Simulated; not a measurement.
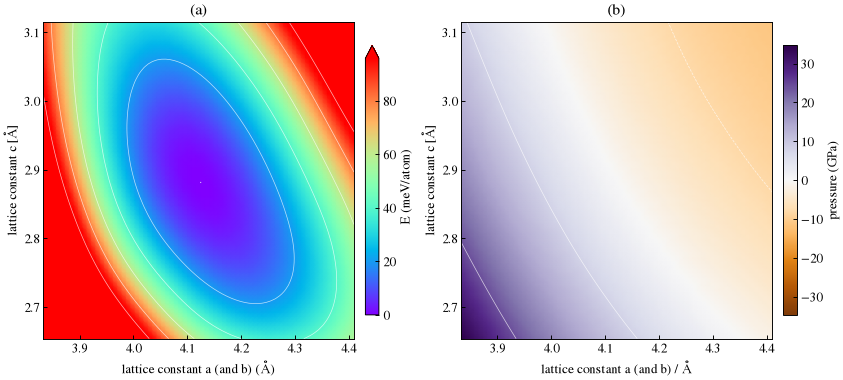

Al2Cu (P4/mmm, No. 123; 3 atoms in the cell). The energy is mapped over the lattice constants a and c of the conventional cell. Coordinates scanned: (1) lattice constant a (and b); (2) lattice constant c. Nothing is relaxed (symmetry fixes all fractional coordinates). The scan uses a 7 × 7 grid. All energies are given in meV/atom relative to the lowest grid point. Computed with an electronic-structure code, DFT PBE, scalar-relativistic, plane waves, PAW. Settings: cutoff 520 eV, k-mesh 10×10×14 in the order of the run's cell vectors, gaussian smearing 0.15 eV, no spin polarisation.

Panel (a) is the energy; panel (b) is the computed pressure, in GPa.

Drawn: a smooth colour map with a few white contour lines, one colour for all values above the top of the scale. Between grid points the surface is interpolated.

**How does the pressure vary over the map, and what is it at the lowest grid point?**

It runs from −11.3 GPa at lattice constant a (and b) = 4.410 Å, lattice constant c = 3.115 Å to 34.7 GPa at lattice constant a (and b) = 3.833 Å, lattice constant c = 2.654 Å. At the lowest grid point, lattice constant a (and b) = 4.121 Å, lattice constant c = 2.885 Å, it is 0.0 GPa.

```
lattice constant c ↓, lattice constant a (and b) →  3.833  3.929  4.025  4.121  4.217  4.314  4.410
                                             3.115    8.7    2.9   −1.7   −5.3   −8.0   −9.9  −11.3
                                             3.039   11.5    5.1    0.0   −3.9   −6.9   −9.0  −10.6
                                             2.962   14.8    7.7    2.1   −2.2   −5.5   −7.8   −9.6
                                             2.885   18.6   10.9    4.8    0.0   −3.6   −6.3   −8.3
                                             2.808   23.1   14.7    8.0    2.7   −1.3   −4.4   −6.7
                                             2.731   28.5   19.2   11.8    6.1    1.6   −1.9   −4.6
                                             2.654   34.7   24.5   16.5   10.1    5.2    1.2   −1.9
```

PAW datasets: the set soft_1.

Cost: a run of the calculation behind this (3 atoms in its input) needed 9.6 min on 2 threads of Arm Neoverse N1. Command: `dft run input.yaml --threads 2 --pin off --max-ram 4096MiB --backend cpu --events-out ev --progress --plain --runs-dir out`. The host was shared with other jobs. The program was a development build.
